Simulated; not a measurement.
## Electronic structure of Al2Cu in real space

Input file:

```
crystal:
  lattice:
    - [-2.0447501002, 2.0447501002, 2.8916747215]
    - [2.0447501002, -2.0447501002, 2.8916747215]
    - [2.0447501002, 2.0447501002, -2.8916747215]
  atoms:
    - { symbol: Al, position: [0.75, 0.25, 0.5] }
    - { symbol: Al, position: [0.25, 0.75, 0.5] }
    - { symbol: Cu, position: [0.5, 0.5, 0.0] }
basis:
  ecutwfc: 420
kpoints:
  mp_grid: { grid: [16, 16, 16] }
  band_path:
    path:
      - [[0.0, 0.0, 0.0], [0.50000222, -0.50000222, 0.0], [0.62500111, -0.37500334, 1.67e-06]]
      - [[0.37500167, -0.37500167, 0.37500167], [0.0, 0.0, 0.0], [0.49999889, -3.34e-06, 3.34e-06], [0.50000222, -0.50000222, 0.25000111], [0.50000222, -0.50000222, 0.0]]
    npoints: 14
hamiltonian:
  xc: pbe
scf:
  occupations: { method: gaussian, width: 0.1 }
  n_extra_bands: 7
output:
  forces: true
  stress: true
  eigenvalues: true
  populations: true
  dos: { projected: true, de: 0.02, nscf_kmesh: { grid: [20, 20, 20] } }
  bader: true
  write_density: true
  write_potential: true
  elf: true
  volumetric_format: npy
```

Command:

```sh
dft run input.yaml --threads 1 --pin off --max-ram 2560MiB --backend cpu --events-out ev --progress --plain --runs-dir out
```

Below, planes, directions and counts refer to the conventional cell (a = 5.78 Å, b = 5.78 Å, c = 5.78 Å, α = 90.00°, β = 90.00°, γ = 90.00°).

Space group Fm-3m (the run itself found I4/mmm); a structure taken from a database or generated by program, which may or may not match a known phase; computed without spin polarisation.

Theory: DFT PBE, scalar-relativistic, plane waves, PAW.

The density is the valence pseudo-density of a PAW calculation; it isn't the true density close to the nuclei.

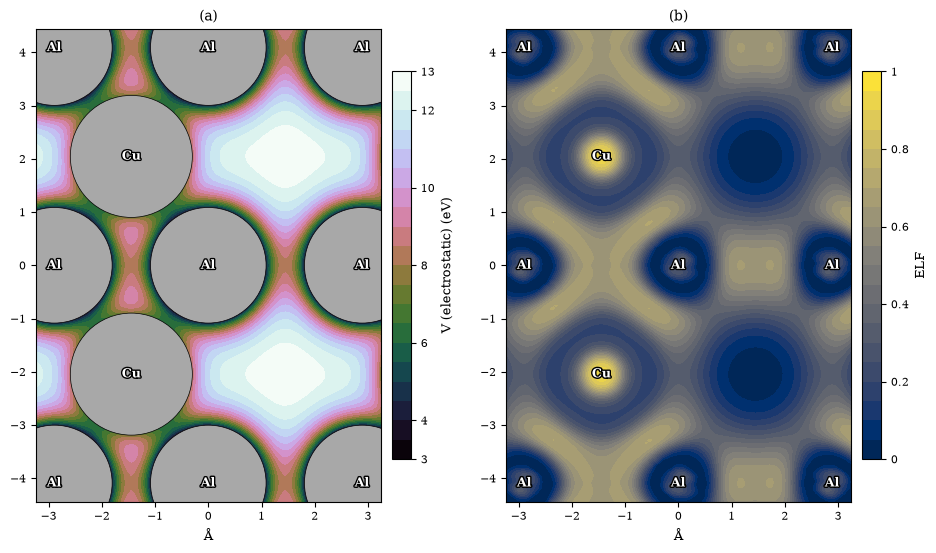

Figure 1. (a) electrostatic potential (local pseudopotential plus Hartree) felt by an electron; (b) ELF on the (110) plane of the conventional cell. Grey discs cover the atomic cores in the potential map.

Question: What do the fields say about this system?

Answer:
- The section cuts through Al and Cu sites.
- Al–Cu (2.50 Å): the ELF peaks at about 0.70 between the atoms.
- The features right at Cu lie inside the PAW spheres, where the map follows smoothed inner orbitals and isn't to be read closely.
- Outside the cores the potential energy rises away from the atoms and is highest about 2.5 Å from the nearest atoms; its zero is arbitrary.

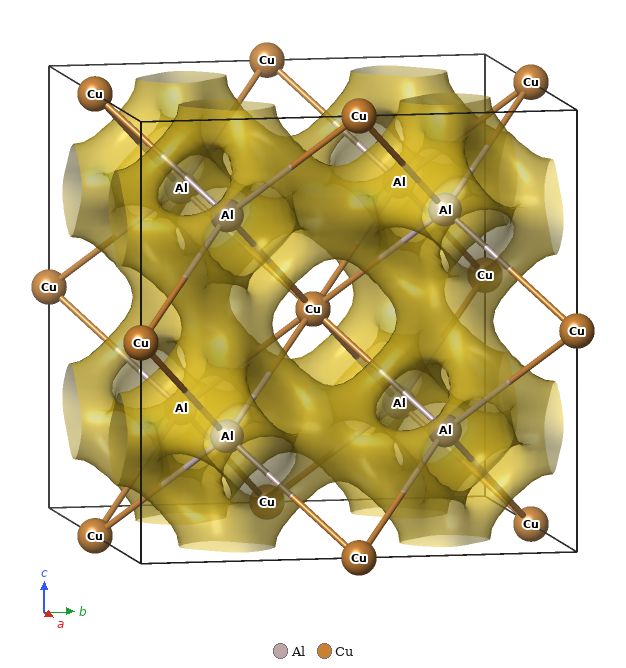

Figure 2. Isosurface of the electron localisation function at 0.55 (yellow), seen slightly off an axis. Core shells and regions of very low density are left out. Sticks mark near contacts.

Question: Describe the localisation domains.

Answer: The surface consists of one network that runs through the whole crystal, counted in one cell of 12 atoms. Regions shared between cells count once.

Question: Does the calculation give a band gap?

Answer: It is gapless in this calculation (a metal or semimetal).

Question: How much charge does the calculation move between the atoms?

Answer: Electrons move from Al towards Cu. Bader charges: Al +1.33 and Cu −2.66 e.

The PBE single point behind this (3 atoms in its input) took 50 s (wall time) on one thread of Intel Xeon Platinum 8488C (Sapphire Rapids), with a peak memory of 0.68 GiB. The host was shared, and the program was a development build.
